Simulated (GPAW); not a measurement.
# LaC2 (I4/mmm) in GPAW: single point with PBE

Aim: the single point of LaC2 with PBE.

Everything below comes from runs of GPAW 26.7.0. Logs are shortened: lines on timing, memory, paths and dates and some standing lists are left out, and cuts for length are marked. The log counts tension as positive stress, the text compression.

### Step 1. The undisturbed crystal

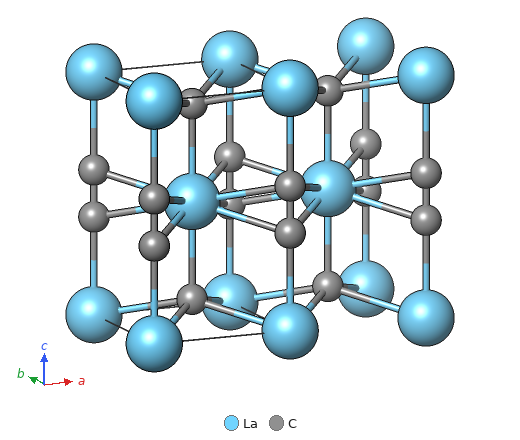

The structure, seen slightly off an axis (lanthanum blue, carbon grey).

### Step 2. Single point, PBE (atoms moved at random, drawn with an rms of 0.05 Å)

File run.py:

```python
from ase import Atoms
from ase.dft.bandgap import bandgap
from ase.io import write
from ase.units import GPa
from gpaw import GPAW, PW

atoms = Atoms(['La', 'C', 'C'],
              cell=[[-1.967, 1.967, 3.286],
                    [1.967, -1.967, 3.286],
                    [1.967, 1.967, -3.286]],
              scaled_positions=[[-0.011393, -0.000635, -0.009376],
                                [0.585443, 0.599406, -0.004367],
                                [0.399761, 0.393778, -0.004017]],
              pbc=True)

calc = GPAW(mode=PW(800),
            xc='PBE',
            kpts={'size': (10, 10, 10), 'gamma': True},
            occupations={'name': 'fermi-dirac', 'width': 0.05},
            nbands=23,
            convergence={'density': 1e-05, 'energy': 1e-05},
            maxiter=150,
            txt='gpaw.txt')
atoms.calc = calc
energy = atoms.get_potential_energy()
forces = atoms.get_forces()
stress = atoms.get_stress()
calc.write('gs.gpw')
write('result.traj', atoms)
print(f'Energy: {energy:.6f} eV')
print('Forces (eV/A):')
print(forces.round(4))
print('Stress (GPa):', (stress / GPa).round(3))
print('Fermi level:', round(calc.get_fermi_level(), 4), 'eV')
print(f'Gap: {bandgap(calc)[0]:.4f} eV, direct: {bandgap(calc, direct=True)[0]:.4f} eV')
```

Potentials or basis: GPAW PAW data sets (gpaw-data 1.2.1), pw.

Run with:

```bash
OMP_NUM_THREADS=1 python run.py
```

gpaw.txt:

```text
__  _  _
 | _ |_)|_||  |
 |__||  | ||/\| - 26.7.0

Input parameters:
  mode=PW(ecut=800.0),
  convergence={'density': 1e-05, 'energy': 1e-05},
  kpts=MonkhorstPack(size=(10, 10, 10), gamma=True),
  maxiter=150,
  nbands=23,
  occupations=Occupations(name='fermi-dirac', width=0.05),
  xc=XC(name='PBE')

Diagonalizing LCAO Hamiltonian
Converting LCAO to pw mode

       C
       C

       La

Atoms  # Å, Bohr magnetons
|   | symbol |         x |         y |         z |    initial magnetic moments |
|---|--------|-----------|-----------|-----------|-----------------------------|
| 0 |     La |  0.002718 | -0.039604 | -0.008714 | ( 0.0000,  0.0000,  0.0000) |
| 1 |      C |  0.018875 | -0.036055 |  3.907764 | ( 0.0000,  0.0000,  0.0000) |
| 2 |      C | -0.019670 |  0.003867 |  2.620769 | ( 0.0000,  0.0000,  0.0000) |

Unit cell  # Å
| periodic |         x |         y |         z |  lengths |     angles |
|----------|-----------|-----------|-----------|----------|------------|
|      yes | -1.967000 |  1.967000 |  3.286000 | 4.305342 | 125.628820 |
|      yes |  1.967000 | -1.967000 |  3.286000 | 4.305342 | 125.628820 |
|      yes |  1.967000 |  1.967000 | -3.286000 | 4.305342 |  80.499060 |

Number of symmetries: 1
Symmetry operations  # r_c * U_cc + t_c -> r_c
|   | kind |            matrix            |
|---|------|------------------------------|
| 0 |  E   |  1, 0, 0,  0, 1, 0,  0, 0, 1 |

BZ-sampling:
  Number of BZ points: 1000
  Number of IBZ points: 504

  Monkhorst-Pack size: [10, 10, 10]
  Monkhorst-Pack shift: [0.05, 0.05, 0.05]

K-points  # in reciprocal-cell coordinates
|     |                                coordinates |     weight |
|-----|--------------------------------------------|------------|
|   0 | (  0.00000000,   0.00000000,   0.00000000) | 0.00100000 |
|   1 | (  0.00000000,   0.00000000,   0.10000000) | 0.00200000 |
|   2 | (  0.00000000,   0.00000000,   0.20000000) | 0.00200000 |
|   3 | (  0.00000000,   0.00000000,   0.30000000) | 0.00200000 |
|   4 | (  0.00000000,   0.00000000,   0.40000000) | 0.00200000 |
|   5 | (  0.00000000,   0.00000000,   0.50000000) | 0.00100000 |
|   6 | (  0.00000000,   0.10000000,  -0.40000000) | 0.00200000 |
|   7 | (  0.00000000,   0.10000000,  -0.30000000) | 0.00200000 |
|   8 | (  0.00000000,   0.10000000,  -0.20000000) | 0.00200000 |
|   9 | (  0.00000000,   0.10000000,  -0.10000000) | 0.00200000 |
| ... |                                            |            |
| 503 | (  0.50000000,   0.50000000,   0.50000000) | 0.00100000 |

Plane wave coefficients: 2638
Cutoff: 800.0 eV

Spin-components: 1 (collinear spins)
Bands:           23
Projectors:      18
Spin-degeneracy: 2
Datatype:        complex128

Parallelization:
  kpt:    1
  domain: 1
  band:   1

Density:
  Valence electrons: 19.0
  Components: 1
  Grid points: [30 30 30]
  Charge: 0.0  # |e|

Potential:
  Grid points: [30 30 30]

species:
  La:
    name:    Lanthanum
    Z:       57.0
    valence: 11
    core:    46
    charge:  0.0  # [|e|]
    compensation charges:
      type: gauss
      rc: 0.35  # [Å]
      lmax: 2
    cutoffs:
      filter: 1.17  # [Å]
      core: 2.19  # [Å]
    projectors
    | kind |    occ | energy [eV] | rcut [Å] |
    |------|--------|-------------|----------|
    |   5s |  2.000 |     -38.923 |    1.164 |
    |   6s |  2.000 |      -3.679 |    1.164 |
    |   5p |  6.000 |     -22.400 |    1.164 |
    |   6p |  0.000 |      -1.352 |    1.164 |
    |   5d |  1.000 |      -3.090 |    1.164 |
    |   4f |  0.000 |      -4.340 |    1.164 |
    |    d |        |      24.122 |    1.164 |
    |    f |        |      22.872 |    1.164 |

    Using partial waves for La as LCAO basis

  C:
    name:    Carbon
    Z:       6.0
    valence: 4
    core:    2
    charge:  0.0  # [|e|]
    compensation charges:
      type: gauss
      rc: 0.20  # [Å]
      lmax: 2
    cutoffs:
      filter: 1.14  # [Å]
      core: 1.14  # [Å]
    projectors
    | kind |    occ | energy [eV] | rcut [Å] |
    |------|--------|-------------|----------|
    |   2s |  2.000 |     -13.751 |    0.635 |
    |   2p |  2.000 |      -5.284 |    0.635 |
    |    s |        |      13.461 |    0.635 |
    |    p |        |      21.927 |    0.635 |
    |    d |        |       0.000 |    0.635 |

    Using partial waves for C as LCAO basis

Reference energy: -233168.378952  # eV

eigensolver:
  PPCG
  Converge bands: occupied
  niter=2

density mixing:
  MSR1-Mixer
  Pratt-step length: 0.05
  Maximum mixing coefficient: 0.75
  Old densities: 10
  SVD Regularization: 0.005
  Good broyden scale: 1.0
  Trust region scale: 1.0
  Backstep threshold: 4.0
  History deletion threshold: 6.0
  Fourier metric: weight=20.0, sigma=0.015

occupation numbers:
  Fermi-Dirac:
    width: 0.0500  # eV

poisson solver:
  ecut: 6400.0  # eV

xc functional:
  name: PBE with 2 nearest neighbor stencil

convergence criteria:
- Maximum integral of absolute [dens]ity change: 1e-05 electrons / valence electron
- Maximum [total energy] change in last 3 cyles: 1e-05 eV / valence electron
- Maximum integral of absolute [eigenst]ate change: 4e-08 eV^2 / valence electron
maximum number of iterations: 150

SCF iterations
|iter     | |      energy | eigst |  dens |
|---------|-|-------------|-------|-------|
|iter:   1| |  -26.073912 | +0.20 |       |
|iter:   2| |  -25.485018 | -1.87 | -0.87 |
|iter:   3| |  -23.697333 | -0.32 | -0.92 |
|iter:   4| |  -23.660302 | -2.02 | -1.56 |
|iter:   5| |  -23.658807 | -2.93 | -1.89 |
|iter:   6| |  -23.659131 | -4.19 | -2.51 |
|iter:   7| |  -23.659182 | -5.14 | -3.13 |
|iter:   8| |  -23.659182c| -5.63 | -3.52 |
|iter:   9| |  -23.659183c| -6.87 | -4.02 |
|iter:  10| |  -23.659183c| -7.46c| -4.68 |
|iter:  11| |  -23.659183c| -8.32c| -5.31c|

Converged in 11 steps
Energy contributions relative to reference atoms: (reference = -233168.378952)

Energy contributions:
  Kinetic:          28.975641
  Coulomb:         -27.650782
  Zero:             -0.465119
  External:          0.000000
  Xc:              -24.513955
  Entropy:          -0.009937
  Spinorbit:         0.000000
  ----------------------------
  Free energy:     -23.664152
  Extrapolated:    -23.659183

dipole moment: (20.414347, 19.264400, 7.811944)  # |e|*Ang

Fermi level: 9.245
Eigenvalues  # (at kpt = [0.000, 0.000, 0.000])
| band index |      eig [eV] | occ [0-2] |
|------------|---------------|-----------|
|          0 |       -23.296 |     2.000 |
|        ... |               |           |
|          3 |        -6.678 |     2.000 |
|          4 |        -5.577 |     2.000 |
|          5 |         4.241 |     2.000 |
|          6 |         4.425 |     2.000 |
|          7 |         6.005 |     2.000 |
|          8 |         6.006 |     2.000 |
|          9 |         9.150 |     1.737 |
|         10 |         9.153 |     1.724 |
|         11 |         9.817 |     0.000 |
|         12 |        11.164 |     0.000 |
|         13 |        11.768 |     0.000 |
|         14 |        11.829 |     0.000 |
|         15 |        11.830 |     0.000 |
|         16 |        11.892 |     0.000 |
|         17 |        12.089 |     0.000 |
|         18 |        12.099 |     0.000 |
|        ... |               |           |
|         22 |        17.489 |     0.000 |

No gap
No difference between direct/indirect transitions

Forces  # eV/Ang
|        x |        y |        z |
|----------|----------|----------|
| -0.01859 |  0.13832 | -0.10163 |  # La   0
| -0.08835 |  0.03184 |  0.50366 |  # C    1
|  0.10695 | -0.17015 | -0.40211 |  # C    2

Stress tensor  # eV/Ang^3
|         x |         y |         z |
|-----------|-----------|-----------|
| -0.005652 |  0.000253 | -0.001312 |
|  0.000253 | -0.005512 |  0.001300 |
| -0.001312 |  0.001300 | -0.013201 |

# Writing to gs.gpw (mode='')
```

Wall time 10 min (1 thread of Arm Neoverse V2, shared host); peak memory 1.1 GiB.

What came out:

| Quantity | Value |
| --- | --- |
| Free energy | -23.6642 eV |
| Pressure | 1.3 GPa |
| Largest force | 0.512 eV/Å |
| Band gap on the k mesh | none (metal or under the smearing width) |

Forces in eV/Å, atoms in the order of the input:
```
La  -0.019  0.138 -0.102
C   -0.088  0.032  0.504
C    0.107 -0.170 -0.402
```

Stress tensor (GPa, compression positive):
```
 0.91 -0.04  0.21
-0.04  0.88 -0.21
 0.21 -0.21  2.11
```

Caveat: one-centre terms of the f shell are cut off.
